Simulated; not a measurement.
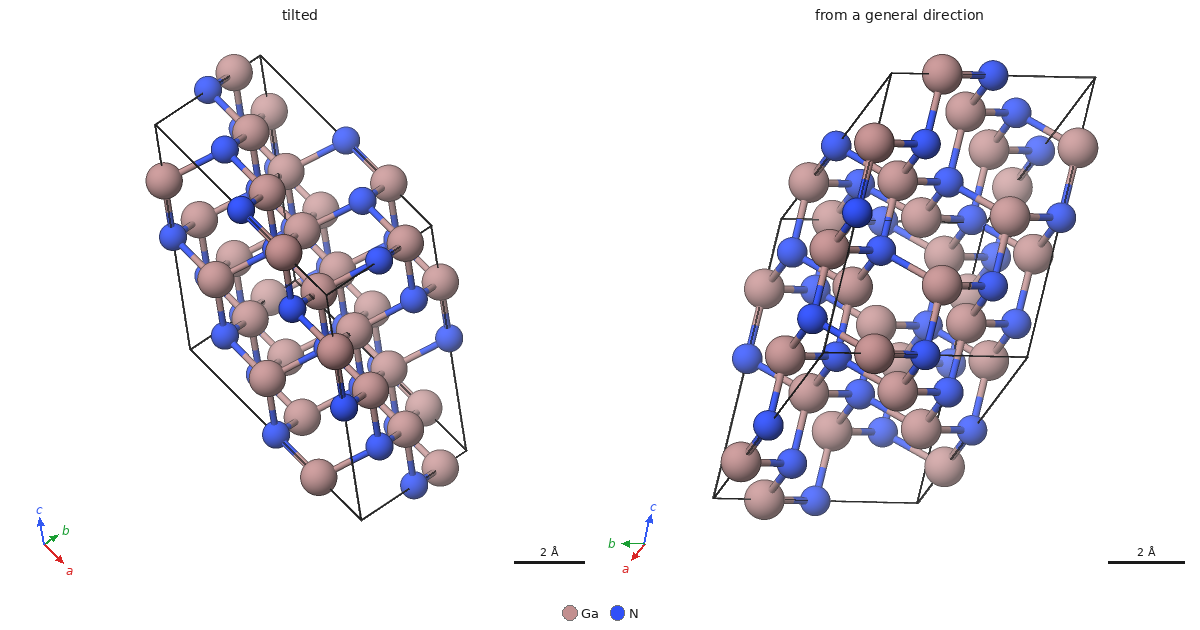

The structure above is drawn in ball-and-stick style and viewed slightly off an axis and from a general direction. The supercell is drawn as a box. The host is GaN, in a cell of 32 sites, and the cell carries a charge of +1.

Question: How does this supercell depart from the perfect host?

Answer: A nitrogen vacancy. Around the empty site lie four Ga at about 2.0 Å.

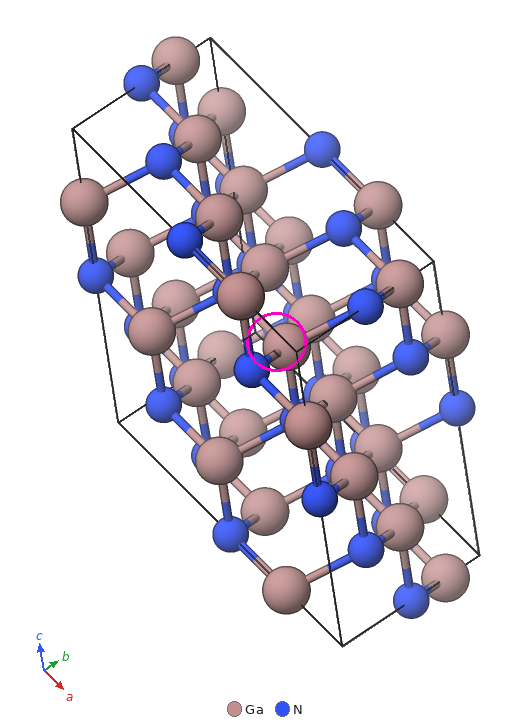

The same cell with a ring at the defect's site.

The atoms were relaxed in the host's cell with DFT PBE, scalar-relativistic, plane waves, PAW.

The PBE relaxation behind this (31 atoms in its input) took 58 s of wall time on 4 threads of Arm Neoverse V1, with a peak memory of 1.4 GiB. The machine was shared with other jobs. The program was a development build.
